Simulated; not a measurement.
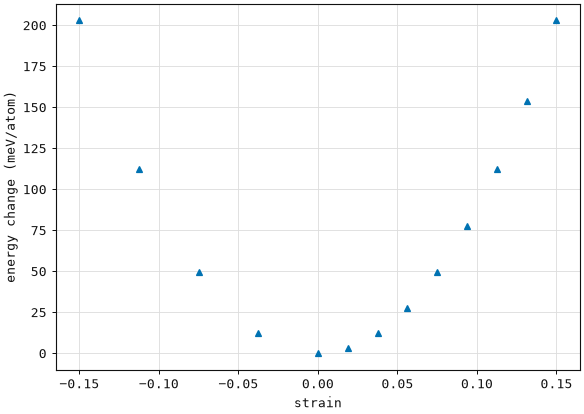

Plotted: energy change against strain.

How it was computed, with an electronic-structure code: homogeneous strain of a crystal along one Voigt pattern with engineering shear, fractional coordinates fixed, by plane-wave density functional theory with PAW datasets, free energies less that of the undisturbed cell, pressure positive in compression; scalar-relativistic. Level: PBEsol, no spin polarisation.

### For which of these solids was it computed?
A. SiNi, Pnma (No. 62), 11.8 Å³/atom, strain pattern [0, 1, 0, 0, 0, 0]
B. AlGa₃N₄, P-43m (No. 215), 11.1 Å³/atom, strain pattern [1, -1, 0, 0, 0, 0]
C. AlNi, Pm-3m (No. 221), 11.7 Å³/atom, strain pattern [1, 1, 0, 0, 0, 0]

B, AlGa₃N₄: energy change from 0 meV/atom to 203 meV/atom. The others give: AlNi, energy change from 0 meV/atom to 926 meV/atom; SiNi, energy change from 0.00 meV/atom to 4.59 meV/atom.

For AlNi, limits of the calculation: no spin polarisation, a magnetic state may lie lower.

For SiNi, limits of the calculation: no spin polarisation, a magnetic state may lie lower.

Timing: 29 of the runs behind this (PBEsol single point; inputs of 2 to 8 atoms) took 2.8 to 44 s of wall time each (median 26 s), on 1 to 2 threads of various Arm Neoverse and Intel Xeon processors. The hosts were shared with other jobs. The program was a development build.
